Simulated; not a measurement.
## Phonon calculation, with input and output: NbN

System: NbN (P6₃/mmc, 4 atoms in the cell).
Method: DFT PBEsol, scalar-relativistic, plane waves, PAW, no spin polarisation.

The structure derives from an entry of the Crystallography Open Database. It belongs to a series of runs on one base structure; here: zone-centre phonons at 5 GPa. Figures and captions count atoms from 1; the log counts them from 0 in places.

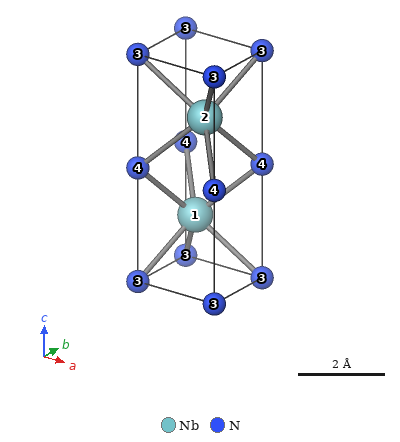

**Figure 1.** The structure (ball-and-stick view of the cell of the calculation, seen slightly off an axis; atoms are numbered from 1 in the order of the input). Near neighbours in the crystal (not all of them lie inside the picture): Nb has 6 N at 2.18 Å and 6 Nb at 2.95 Å; N has 6 Nb at 2.18 Å.

The input:
```yaml
crystal:
  lattice:
    - [2.9457832154, 0.0, 0.0]
    - [-1.4728916077, 2.5511230985, 0.0]
    - [0.0, 0.0, 5.4793509111]
  atoms:
    - { symbol: Nb, position: [0.3333333333, 0.6666666667, 0.25] }
    - { symbol: Nb, position: [0.6666666667, 0.3333333333, 0.75] }
    - { symbol: "N", position: [0.0, 0.0, 0.0] }
    - { symbol: "N", position: [0.0, 0.0, 0.5] }
basis:
  ecutwfc: 420
kpoints:
  mp_grid: { grid: [18, 18, 8] }
hamiltonian:
  xc: pbesol
scf:
  occupations: { method: fermi_dirac, width: 0.15 }
output:
  eigenvalues: true
phonons:
  method: dfpt
  eigenvectors: true
```

Machine: 1 thread of AMD EPYC (Zen 5), 64 GiB of memory available, shared host.

Launched with:
```bash
dft run input.yaml --threads 1 --pin off --max-ram 3072MiB --backend cpu --events-out ev --progress --plain --runs-dir out
```

What the program printed:
```
band count auto-derived: 23 (N_el = 36.0; filled up to band 18; 22 by the electrons, moments and atoms)
Engine: dft, x86_64-unknown-linux-gnu
Pseudopotentials: kind: paw
Pseudopotential: Nb, paw, valence charge 13, recommended cutoff 420 eV (normal), Nb.paw
Pseudopotential: N, paw, valence charge 5, recommended cutoff 420 eV (normal), N.paw
Functional definition: PBEsol
  exchange = pbesol_x
  correlation = pbesol_c
Crystal: 4 atoms, lattice volume = 41.178 Å³
Basis set: ecut = 420 eV, 799 PW (Γ), exchange–correlation on 40×40×80 points (8 copies of the dense FFT grid, shifted against one another)
Bands: 23, of which v1, the nominal top of the filled ones, is band 18 counted from 1 (17 counted from 0)
Symmetry: 24 space group operations
k-points: 695 of 2592 (irreducible under 2 space group operations, time reversal used)
Non-local potential: Nb, projectors of the file, l = 0: 3, l = 1: 2, l = 2: 2, l = 3: 1
Non-local potential: N, projectors of the file, l = 0: 2, l = 1: 2, l = 2: 1
PAW form: soft (Blöchl's): semilocal exchange-correlation on the pseudo side does not see the compensation charge
PAW frozen core: Nb, regenerated for the run's functional, and the local potential with it (the file was generated under x = pbe(κ = 0.804, μ = 0.2195149727645171), c = pbe(β = 0.06672455060314922))
PAW frozen core: N, regenerated for the run's functional, and the local potential with it (the file was generated under x = pbe(κ = 0.804, μ = 0.2195149727645171), c = pbe(β = 0.06672455060314922))
PAW one-centre angular grid: Nb, 590 points (default); XC on 64 Gauss nodes
PAW one-centre angular grid: N, 110 points (default); XC on 64 Gauss nodes
Initial density: superposition of atomic densities (neutral atoms: chi_scale 0, normalization atom), corrected by the library's trained network
Initial wavefunctions: pseudopotential atomic-orbital guess
Functional: x = pbesol(κ = 0.804, μ = 0.12345679012345678), c = pbesol(β = 0.046)
SCF iter   1: F=—  HF=-9753.160290 eV  |F-HF|=—  |Δ(HF+E_count)|=         —  Δρ=1.73e-2  dr2=1.02e-1  ethr=1.77e-3  ⟨swp⟩=5.0  Hψ=69335  notcnv=0
preconditioner: auto → Kerker (q_TF=auto, 2.668 Å⁻¹)  [metal: Δε(μ)=0.026 eV  Ē_g=9.496 eV  σ=0.150 eV  W_gap=0.04  n_scr=10 (ndim 8)  ℏωp=25.9 eV  f_vac=0.000  D(μ)=0.82/eV (n_scr^D=2)]
SCF iter   2: F=—  HF=-9753.139652 eV  |F-HF|=—  |Δ(HF+E_count)|=   2.06e-2  Δρ=6.85e-3  dr2=9.37e-3  ethr=2.83e-4  ⟨swp⟩=1.1  Hψ=21707  notcnv=0
SCF iter   3: F=—  HF=-9753.138587 eV  |F-HF|=—  |Δ(HF+E_count)|=   1.07e-3  Δρ=3.30e-3  dr2=2.68e-3  ethr=2.60e-5  ⟨swp⟩=1.0  Hψ=15985  notcnv=0
SCF iter   4: F=—  HF=-9753.138013 eV  |F-HF|=—  |Δ(HF+E_count)|=   5.73e-4  Δρ=4.07e-4  dr2=5.31e-5  ethr=7.45e-6  ⟨swp⟩=2.7  Hψ=24197  notcnv=0
SCF iter   5: F=—  HF=-9753.138003 eV  |F-HF|=—  |Δ(HF+E_count)|=   1.07e-5  Δρ=8.03e-5  dr2=2.01e-6  ethr=1.48e-7  ⟨swp⟩=2.3  Hψ=23903  notcnv=0
SCF iter   6: F=—  HF=-9753.138002 eV  |F-HF|=—  |Δ(HF+E_count)|=   1.02e-6  Δρ=1.29e-5  dr2=6.37e-8  ethr=5.60e-9  ⟨swp⟩=2.1  Hψ=23261  notcnv=0
SCF iter   7: F=—  HF=-9753.138002 eV  |F-HF|=—  |Δ(HF+E_count)|=   5.62e-9  Δρ=1.91e-6  dr2=1.48e-9  ethr=1.77e-10  ⟨swp⟩=2.1  Hψ=24127  notcnv=0
SCF iter   8: F=—  HF=-9753.138002 eV  |F-HF|=—  |Δ(HF+E_count)|=  8.91e-11  Δρ=3.82e-7  dr2=5.50e-11  ethr=4.11e-12  ⟨swp⟩=2.2  Hψ=26114  notcnv=0
SCF iter   9: F=-9753.138002 eV  HF=-9753.138002 eV  |F-HF|=3.64e-12  |Δ(HF+E_count)|=  9.09e-12  Δρ=6.17e-8  dr2=1.12e-12  ethr=1.00e-12  ⟨swp⟩=5.1  Hψ=63365  notcnv=0
SCF 1 converged in 9 iterations: F = -9753.138002 eV  dr2 = 1.12e-12
  greatest PAW one-centre occupation: 0.998 electrons in one spin orbital (limit 2), on the Nb atom at site 1 (counted from 0), in its partial waves of l = 0
```

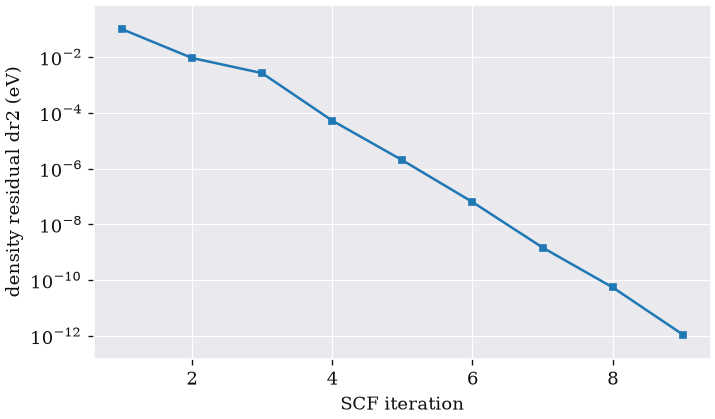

**Figure 2.** Convergence of the self-consistent field: density residual dr2 against the SCF iteration. The residual falls at every step.

```
DFPT response loops at Γ: preconditioner auto → Kerker (q_TF=auto, 2.668 Å⁻¹) (partly filled bands, converged f_vac=0.000); β = 1.00, the filter's whole step (`scf.mixing.beta` (0.50) is not read by the response loops under this deck's `scf.mixing.preconditioner`; to damp them name `kerker` or `kerker_dos`, under which they read `scf.mixing.beta`, and type it under 1.00, their step now; both keys bind the ground state too); Broyden in place of MSR1
SCF converged after 9 iterations
Free energy (F): -9753.138002 eV
Harris-Foulkes:  -9753.138002 eV  (|F-HF|=3.64e-12)
Internal energy: -9753.075561 eV  (E = F + TS)
E sigma→0 (E₀):  -9753.106781 eV
Entropy (-TS):   -0.062441 eV (-15.610 meV/atom)
Fermi energy:    20.824110 eV
--- Per-component energies (eV) ---
  E_band       = -2.868148
  E_kinetic    = 1060.370886
  E_local      = -1406.404337  (includes V_loc(G=0)·N_el)
  E_nonlocal   = 330.537924
  E_hartree    = 425.097825
  E_xc         = -472.576607
  E_vxc        = -583.199243  (∫ρ·V_xc dr)
  E_paw        = -6279.471775  (= ΣΔE_a)
  E_vpaw       = -254.369233  (= ΣTr[D̂ρ^β])
  E_aug_tail   = 0.000206  (compensation charges beyond the density's cutoff)
  E_ewald      = -3411.063298
  E_core_change = 0.433616  (= ΣΔE_core)
  E_smearing   = -0.062441  (= −TS)
  E_closure    = 0.000000  (closes the sum)
  Σ components = -9753.138002   (vs F -9753.138002, Δ=0.00e0)
--- Band table (eV; the first three rows and the last of 695) ---
  k-point 0: bands = ["-35.1379", "-35.0437", "-11.9885", "-11.0516", "-10.6644", "-10.6644", "-10.6221", "-10.6221", "3.1908", "5.9104", "11.7244", "15.3738", "15.3738", "16.5169", "16.5169", "17.7729", "17.9740", "19.6390", "19.6390", "21.0366", "21.0366", "21.4406", "23.3702"]
  k-point 1: bands = ["-35.1343", "-35.0474", "-11.9555", "-11.0904", "-10.6627", "-10.6627", "-10.6237", "-10.6237", "3.2777", "5.7726", "11.9024", "15.3894", "15.3894", "16.4172", "16.4172", "16.8990", "18.7718", "19.8246", "19.8246", "21.1325", "21.1325", "21.4184", "23.4880"]
  k-point 2: bands = ["-35.1242", "-35.0576", "-11.8606", "-11.1993", "-10.6581", "-10.6581", "-10.6282", "-10.6282", "3.5285", "5.4086", "12.3923", "15.4418", "15.4418", "15.8977", "16.1855", "16.1855", "19.5579", "20.3014", "20.3014", "21.3324", "21.3798", "21.3798", "23.8113"]
  k-point 694: bands = ["-34.9390", "-34.9104", "-11.7291", "-11.5952", "-11.3627", "-11.1916", "-11.0984", "-11.0678", "4.8187", "5.2371", "13.0247", "13.6515", "13.9253", "14.0814", "15.7828", "15.9836", "18.4063", "20.5184", "21.8959", "23.5220", "23.7146", "23.9446", "24.6500"]
--- Phonons (Γ-DFPT): 4 representative perturbations + reference, on 695 of 2592 k-points (Σ response iterations 12) ---
  k mesh reduced under 2 symmetry operations, with k and −k counted as one. Each operation leaves every solved perturbation unchanged. A smaller set is not used because it would not reduce the number of displacements times k-points to solve
  ASR residual: 7.487e-4 → 0.000e0 eV/Å²; symmetrization residual: 2.413e-6 eV/Å²
  ASR residual per site (eV/Å²): 7.49e-4 7.49e-4 1.41e-4 1.41e-4
  Γ frequencies (cm⁻¹): 0.00 0.00 0.00 182.98 182.98 347.34 473.50 473.50 501.41 501.41 648.35 674.22
  non-analytic LO–TO correction: not included (Born effective charges unavailable; polar crystals: no LO–TO splitting at Γ)
```

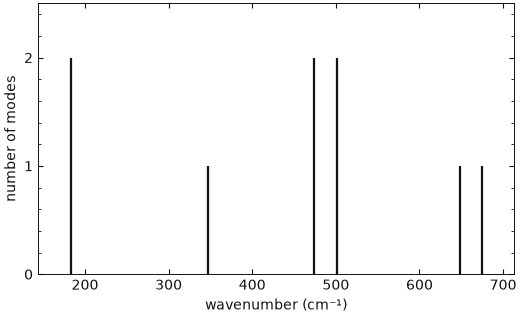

**Figure 3.** Optical phonons at the zone centre (no LO–TO term); neighbouring modes closer than 3 cm⁻¹ are counted in one stick. 9 modes from 183 to 674 cm⁻¹, none imaginary.

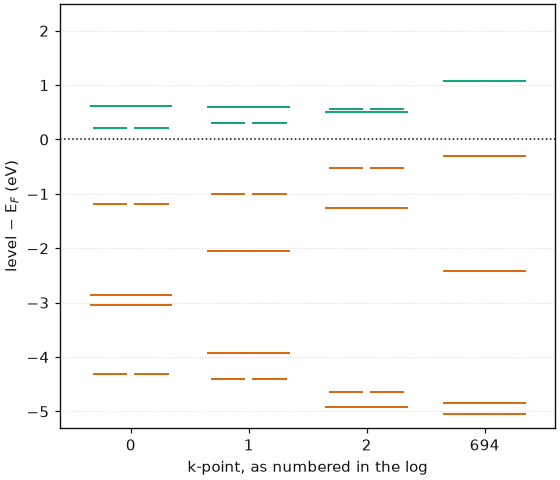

**Figure 4.** Kohn–Sham levels near the Fermi level (dotted) at the few k-points that the log prints; levels within 0.02 eV of each other stand side by side. The system is metallic on the full mesh.

Summary:

```tsv
quantity	value
outcome	converged
space group (tolerance 0.01 Å)	P6₃/mmc (194)
electrons treated	36
free energy	−9753.1380 eV
Fermi energy	20.824 eV
gap on the k-point mesh	none (metallic)
wall time	1.8 min
peak memory	2 GiB
```

Results for this metal are sensitive to the k-point mesh.
